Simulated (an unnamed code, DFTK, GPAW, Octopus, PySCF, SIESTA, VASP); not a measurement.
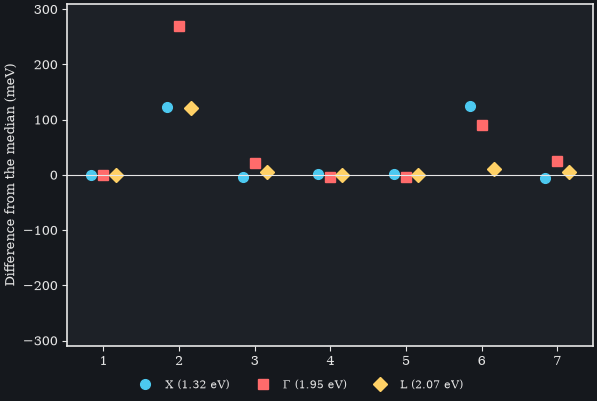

Lowest conduction level at each named k point, counted from the valence-band top at Γ, for zincblende AlAs, space group F-43m, 2 atoms in the primitive cell; cubic a = 5.661 Å. Seven programs ran PBEsol (no spin polarisation, no spin-orbit coupling) on the same cell and 8×8×8 k mesh. The plot shows each result less the median of the plane-wave and real-space runs, which the legend gives.

The programs are the unnamed code, DFTK, GPAW, Octopus, PySCF, SIESTA and VASP. Which number lies farthest out, and which program is it likely to be?

Number 2, off by +269 meV at Γ; it is SIESTA (local basis). The numbers: 1 the unnamed code; 2 SIESTA; 3 GPAW; 4 Octopus; 5 DFTK; 6 PySCF; 7 VASP.

The plane-wave and real-space programs (DFTK, Octopus, VASP, the unnamed code and GPAW) agree within 31 meV at these points; some share their pseudopotentials, which pulls the median their way; their potentials differ as well, also in the shells treated as valence. PySCF departs by up to +125 meV (at X) and SIESTA departs by up to +269 meV (at Γ).

```
program             kind  valence electrons  X (eV)  Γ (eV)  L (eV)
 unnamed     plane waves                 26   1.324   1.954   2.074
 SIESTA      local basis                 18   1.447   2.223   2.197
   GPAW      plane waves                  8   1.320   1.976   2.080
Octopus  real-space grid                 18   1.325   1.950   2.074
   DFTK      plane waves                 18   1.326   1.951   2.075
  PySCF      local basis                  8   1.449   2.044   2.086
   VASP      plane waves                  8   1.319   1.980   2.081
```

Settings. PseudoDojo stringent (PBEsol files), 1415 eV cutoff, Methfessel-Paxton smearing of 0.1 eV (unnamed code). PseudoDojo 0.4 standard (PBEsol files), Fermi-Dirac smearing of 0.05 eV (SIESTA). PAW data sets generated in the run's folder for this functional, 600 eV cutoff, Fermi-Dirac smearing of 0.05 eV (GPAW 26.7.0). pseudodojo_pbesol (PseudoDojo 0.4, PBEsol), Fermi-Dirac smearing of 0.05 eV (Octopus). dojo.nc.sr.pbesol.v0_4_1.standard.upf (PBEsol), 1143 eV cutoff, Fermi-Dirac smearing of 0.05 eV (DFTK 0.8.2). DZVP-MOLOPT-SR/GTH-PBE (potentials made for PBE), 8×8×8 k mesh in the self-consistent step, Fermi-Dirac smearing of 0.05 eV (PySCF). VASP PAW PBE potentials, release 64 (As, Al), 520 eV cutoff, Fermi-Dirac smearing of 0.05 eV (VASP 6.6.1).

Spin-orbit coupling is left out, which matters for As. LDA, GGA and most meta-GGA functionals understate gaps. PySCF and SIESTA: the basis of atomic orbitals isn't converged, which shifts gaps and empty levels. VASP: the PAW data sets were made with another functional. PySCF: the potentials were made for another functional.

How long it took:

|  | unnamed code | DFTK | GPAW | Octopus | PySCF | SIESTA | VASP |
| --- | --- | --- | --- | --- | --- | --- | --- |
| wall time | 18 s | – | – | – | – | – | – |
| run on | 1 thread | 1 thread | 1 thread | 1 thread | 2 threads | 1 thread | 1 core |
| processor | Arm Neoverse V1 | Intel Xeon 6975P-C (Granite Rapids) | Arm Neoverse V2 | AMD EPYC 7R43 (Zen 3) | Intel Xeon at 2.5 GHz (Skylake/Cascade Lake) | Arm Neoverse V1 | Intel Xeon 6975P-C (Granite Rapids) |
| launch command | `dft run input.yaml --threads 1 --pin off --max-ram 2560MiB --backend cpu --events-out ev --progress --plain --runs-dir out` | `julia --threads=1 run.jl` | `gpaw-setup -f PBEsol Al As; OMP_NUM_THREADS=1 python run.py` | `OMP_NUM_THREADS=1 octopus > out.log` | `OMP_NUM_THREADS=2 python -u run.py > log` | `siesta AlAs.fdf > AlAs.out 2>&1` | `mpirun -np 1 vasp_std > vasp.out` |

Each time is that of a single run on a shared host, so it is rough. A run may also have computed things that aren't shown. The unnamed code was a development build.
